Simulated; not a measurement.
TiSi2: several calculations on one system

### Scan

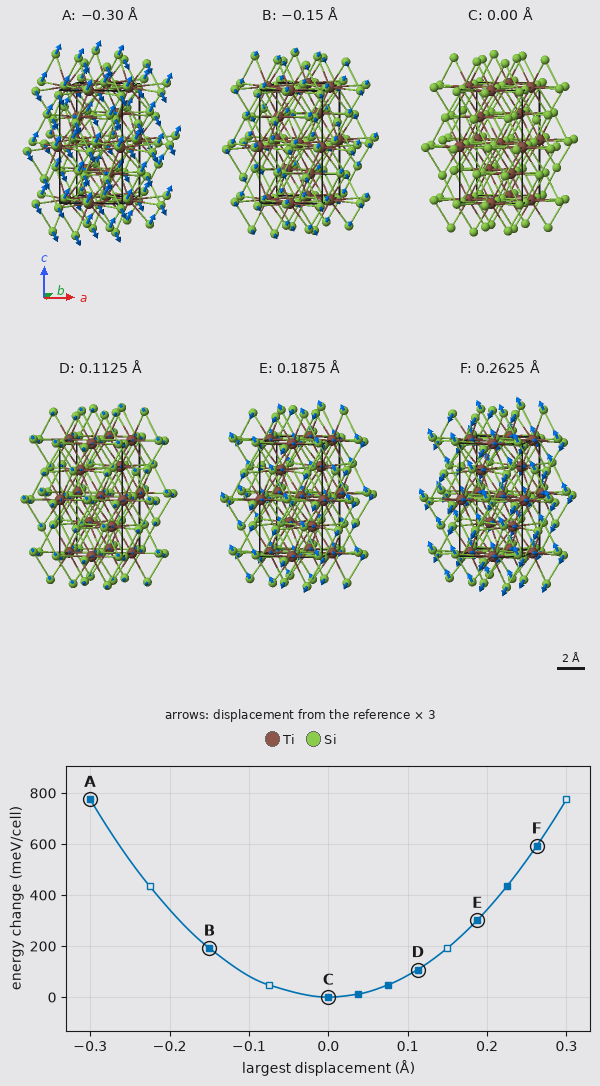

A scan of solid TiSi₂ (Fddd): a normal mode at the zone centre is frozen in with the cell fixed, the amplitude being the largest displacement of an atom. The lettered frames are marked on the plot. Hollow markers are points alike by symmetry, not computed again. Style: ball-and-stick. Shown: the conventional cell (4 times the calculation's cell), from a free direction. Blue arrows: displacements from the reference. Lengths and directions refer to the drawn axes.

Level of theory: DFT PBE, scalar-relativistic, plane waves, PAW. (plane-wave cutoff 420 eV; k-point mesh 14 × 14 × 14; occupations gaussian; smearing width 0.15 eV; no spin polarisation). Energies (free energies at the smearing named) are counted from the relaxed crystal.

Q: Read off the main features of the energy profile.

A: The harmonic wavenumber of the mode is 183 cm⁻¹, a stable vibration. The lowest computed point lies at the amplitude 0.00 Å (0 meV/cell). The end points stand at 775 meV/cell (−0.30 Å) and 775 meV/cell (0.30 Å). The well is symmetric. At the highest point the shortest interatomic distance is 2.50 Å, against 2.53 Å in the reference. The distortion takes the space group from Fddd to Fdd2.

### Scan

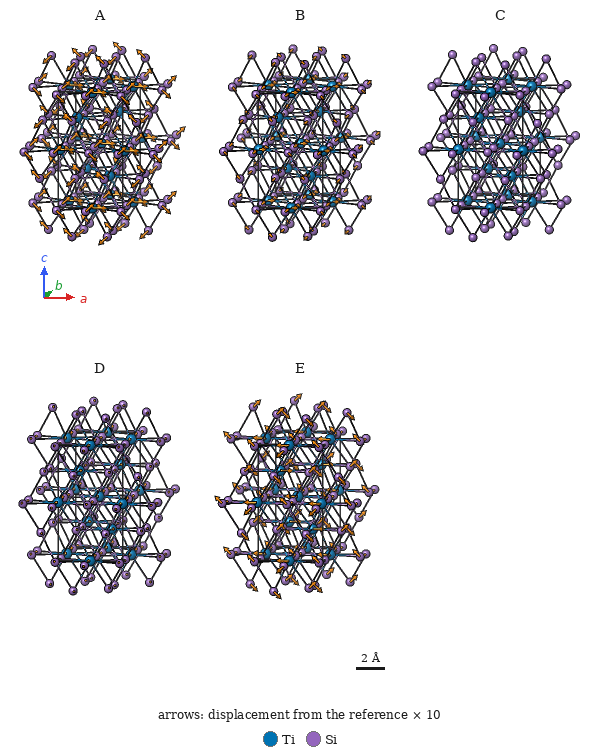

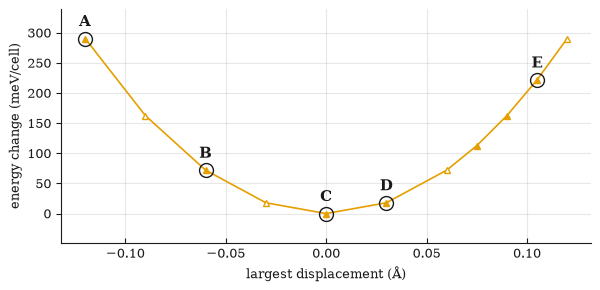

Energy scan for crystalline TiSi2 (Fddd), in which a normal mode at the zone centre is frozen in with the cell fixed, the amplitude being the largest displacement of an atom. The lettered frames are marked on the plot. Hollow markers are points alike by symmetry, not computed again. The picture is a ball-and-stick view of the conventional cell (4 times the calculation's cell), seen along the b axis, with a slight tilt. Orange arrows: displacements from the reference. Lengths and directions refer to the drawn axes.

These are results of an electronic-structure code, DFT PBE, scalar-relativistic, plane waves, PAW, not measurements. (plane-wave cutoff 420 eV; k-point mesh 14 × 14 × 14; occupations gaussian; smearing width 0.15 eV; no spin polarisation). Energies (free energies at the smearing named) are counted from the relaxed crystal.

Q: Describe the profile.

A: The harmonic wavenumber of the mode is 255 cm⁻¹, a stable vibration. Of the computed points the lowest is at the amplitude 0.00 Å, 0.0 meV/cell. The end points stand at 290.5 meV/cell (−0.12 Å) and 290.5 meV/cell (0.12 Å). The well is symmetric. At the highest point the shortest interatomic distance is 2.36 Å, against 2.53 Å in the reference. The distortion takes the space group from Fddd to C2/c.

The computed points:

```
largest displacement (Å)  energy change (meV/cell)
                  −0.120                     290.5
                  −0.090                     162.5
                  −0.060                      72.0
                  −0.030                      18.0
                   0.000                       0.0
                   0.030                      18.0
                   0.060                      72.0
                   0.075                     112.6
                   0.090                     162.5
                   0.105                     221.8
                   0.120                     290.5
```

Points that are alike by symmetry were computed once.

### One mode

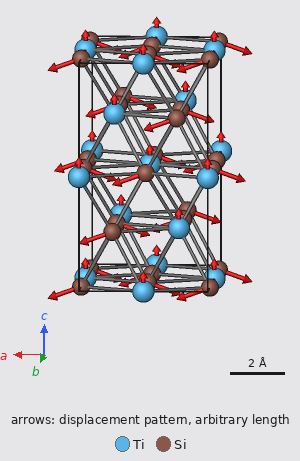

One vibrational mode of a crystal of TiSi₂ at the zone centre. The red arrows give the relative displacements of the atoms. Style: ball-and-stick. Shown: the conventional cell (4 times the calculation's cell), from a free direction. Lengths and directions refer to the drawn axes.

The calculation used DFT PBE, scalar-relativistic, plane waves, PAW. Settings: plane-wave cutoff 420 eV; k-point mesh 14 × 14 × 14; occupations gaussian; smearing width 0.15 eV; no spin polarisation.

Question: What mode is this, and where does it lie in the spectrum?

Answer: This is the B₁u mode at 28.6 meV, optical level 4 of 15, counted from below, infrared-active by symmetry. The kinetic energy is shared as Si 88 %, Ti 12 %. The crystal is a metal, so free carriers screen the infrared response.

Wall times, where recorded: PBE single point (15 runs, 6 atoms), 15 to 66 s each on 1 to 2 threads; PBE phonon run, 14 min on 2 threads. They ran on AMD EPYC 9R45 (Zen 5) or Intel Xeon at 2.7 GHz. Launch command of the longest: `dft run input.yaml --threads 2 --pin off --max-ram 5120MiB --backend cpu --events-out ev --progress --plain --runs-dir out`. Each time covers all that its run computed. The hosts were shared, and the program was a development build.
